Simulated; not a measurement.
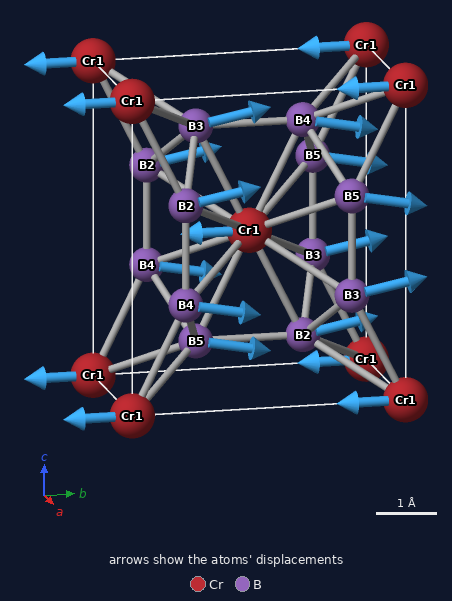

The lowest optical mode of a crystal of CrB4, space group Immm (No. 71), at the zone centre. Displacements are drawn as blue arrows; their common scale and sign are arbitrary. Style: ball-and-stick. Shown: the conventional cell (2 times the calculation's cell), slightly off an axis. Lengths and directions refer to the drawn axes.

Theory: DFT PBE, scalar-relativistic, plane waves, PAW.

Input file:
```yaml
crystal:
  lattice:
    - [-1.4282147372, 2.3725507971, 2.740448856]
    - [1.4282147372, -2.3725507971, 2.740448856]
    - [1.4282147372, 2.3725507971, -2.740448856]
  atoms:
    - { symbol: Cr, position: [0.0, 0.0, 0.0] }
    - { symbol: B, position: [0.8540129644, 0.6580123731, 0.1960005913] }
    - { symbol: B, position: [0.1459870356, 0.3419876269, 0.8039994087] }
    - { symbol: B, position: [0.5379882183, 0.3419876269, 0.1960005913] }
    - { symbol: B, position: [0.4620117817, 0.6580123731, 0.8039994087] }
basis:
  ecutwfc: 420
kpoints:
  mp_grid: { grid: [16, 16, 16] }
hamiltonian:
  xc: pbe
scf:
  occupations: { method: fermi_dirac, width: 0.15 }
output:
  eigenvalues: true
phonons:
  method: dfpt
  eigenvectors: true
```

Run as
```bash
dft run input.yaml --threads 1 --pin off --max-ram 2560MiB --backend cpu --events-out ev --progress --plain --runs-dir out
```

The frequencies depend somewhat on the k-mesh and the smearing.

Is this crystal at a minimum with respect to the drawn distortion?

Answer. Yes: this softest mode has a real frequency, and so have all others here. That speaks for this wave vector alone: the rest of the zone isn't judged here. This is the B₂u mode at 395 cm⁻¹, the lowest optical level, infrared-active by symmetry. The kinetic energy is shared as B 55 %, Cr 45 %. In this calculation the crystal has no gap, so free carriers would screen its infrared response.

The PBE phonon run behind this needed 6.8 min of wall time on one thread of AMD EPYC 9R45 (Zen 5), with a peak memory of 2.1 GiB. The host was shared, and the program was a development build.
